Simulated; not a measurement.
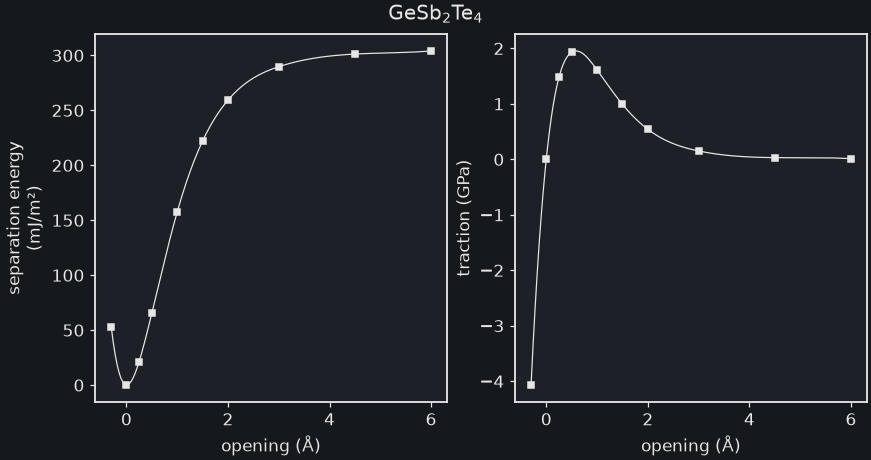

The figure shows the separation energy and traction against opening for GeSb₂Te₄, space group R3m (No. 160).

Cell as given: a = 4.298 Å, b = 4.298 Å, c = 14.346 Å, α = 98.61°, β = 98.61°, γ = 60.00°; 7 atoms.

Computed with an electronic-structure code: rigid opening of a crystal across a plane by lengthening cell vector c along the normal, one cut a cell, unrelaxed, by plane-wave density functional theory with PAW datasets, free energies less that of the undisturbed cell; scalar-relativistic. Level: PBE, no spin polarisation.

- wave cutoff: 420 eV
- k mesh: 9×9×3
- occupations: Gaussian
- smearing width: 0.03 eV
- k shift: (0, 0, 0) (mesh steps)
- start: relaxed
- height of the cut: 0 (fraction of cell vector c)

Tabulate the plotted points.

| opening (Å) | separation energy (mJ/m²) | traction (GPa) |
| --- | --- | --- |
| −0.30 | 53.2 | −4.07 |
| 0.00 | 0.0 | 0.01 |
| 0.25 | 21.3 | 1.48 |
| 0.50 | 65.4 | 1.93 |
| 1.00 | 157.5 | 1.61 |
| 1.50 | 222.1 | 0.99 |
| 2.00 | 259.3 | 0.54 |
| 3.00 | 289.7 | 0.15 |
| 4.50 | 301.2 | 0.03 |
| 6.00 | 304.0 | 0.01 |

Keep in mind: odd k mesh can miss points on the zone edge.

Time and hardware: 10 of the runs behind this (PBE single point; inputs of 7 atoms) needed 20 to 29 s of wall time each (median 23 s), on 2 threads of Intel Xeon 6975P-C (Granite Rapids). Launch command: `dft run input.yaml --threads 2 --pin off --max-ram 5120MiB --backend cpu --events-out ev --progress --plain --runs-dir out`. The hosts were shared, and the program was a development build.
